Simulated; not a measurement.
BeS

```cif
data_structure
_symmetry_space_group_name_H-M 'P 1'
_symmetry_Int_Tables_number 1
_cell_length_a 3.4155
_cell_length_b 3.4155
_cell_length_c 9.0648
_cell_angle_alpha 90.000
_cell_angle_beta 90.000
_cell_angle_gamma 120.000
_cell_volume 91.58
loop_
_atom_site_label
_atom_site_type_symbol
_atom_site_fract_x
_atom_site_fract_y
_atom_site_fract_z
_atom_site_occupancy
Be1 Be 0.33333 0.66667 0.66770 1
Be2 Be 0.66667 0.33333 0.33436 1
Be3 Be 0.00000 0.00000 0.00103 1
S1 S 0.33333 0.66667 0.91564 1
S2 S 0.66667 0.33333 0.58230 1
S3 S 0.00000 0.00000 0.24897 1
```

Space group R3m; computed pressure about −4 GPa in this cell.

Computed with DFT PBE, scalar-relativistic, plane waves, PAW.

The density is the valence pseudo-density of a PAW calculation; it isn't the true density close to the nuclei.

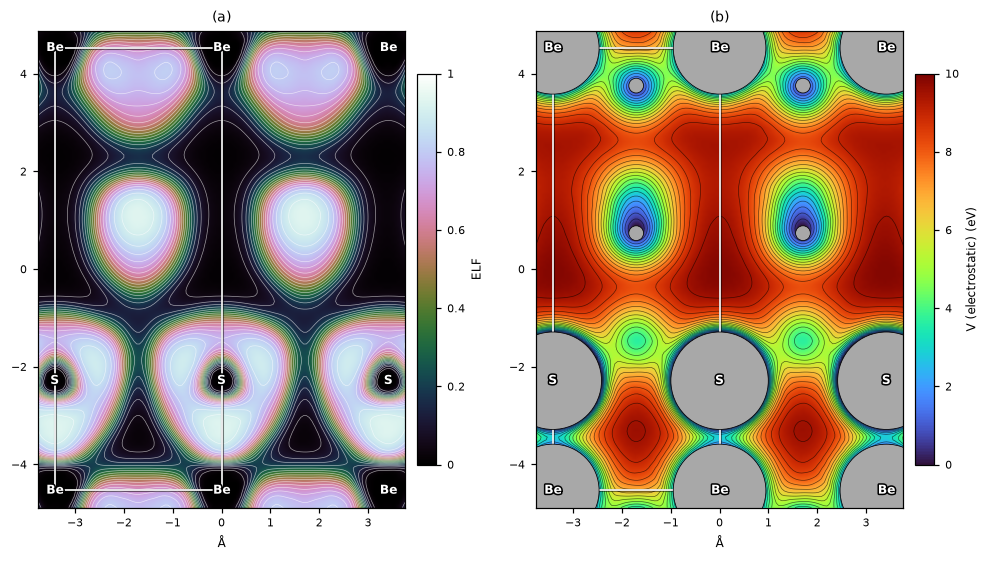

Figure 1. (a) ELF; (b) electrostatic potential energy of an electron on the (100) plane of the conventional cell. Grey discs cover the atomic cores in the potential map.

Describe what can be read from this map.

- The section cuts through Be and S sites.
- Be–S (2.25 Å): the ELF peaks at about 0.95 between the atoms, as expected for a polar covalent bond.
- Outside the cores the potential energy rises away from the atoms and is highest about 2.1 Å from the nearest atoms; its zero is arbitrary.

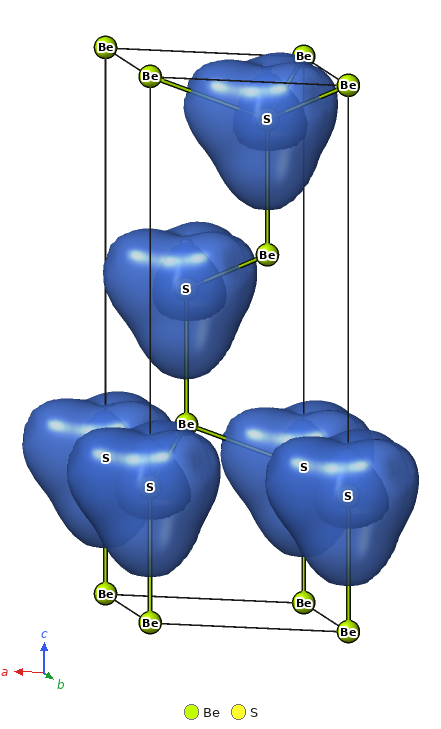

Figure 2. Isosurface of the ELF at 0.75 (blue), seen at an oblique angle. Only the valence region is drawn (cores and ρ < 0.01 e/Å³ removed). Sticks mark near contacts.

Where are the electrons localised?

The surface consists of three regions wrapped around S (the valence shell of each), counted in one cell of 6 atoms. Any copies at cell faces, edges or corners count once.


Be–S (2.12 Å): the ELF peaks at about 0.95 between the atoms: a polar covalent bond.

Does the calculation give a band gap?

It is gapped, with a Kohn–Sham gap of 3.0 eV on the k-point mesh (the band edges may lie off the mesh, which would make the gap smaller).

Run time: the PBE relaxation behind this (2 atoms in its input) took 23 s of wall time on one thread of Arm Neoverse N1, with a peak memory of 0.35 GiB. The command was `dft run input.yaml --threads 1 --pin off --max-ram 2048MiB --backend cpu --events-out ev --progress --plain --runs-dir out`. The host was shared, so the time is rough. The program was a development build.
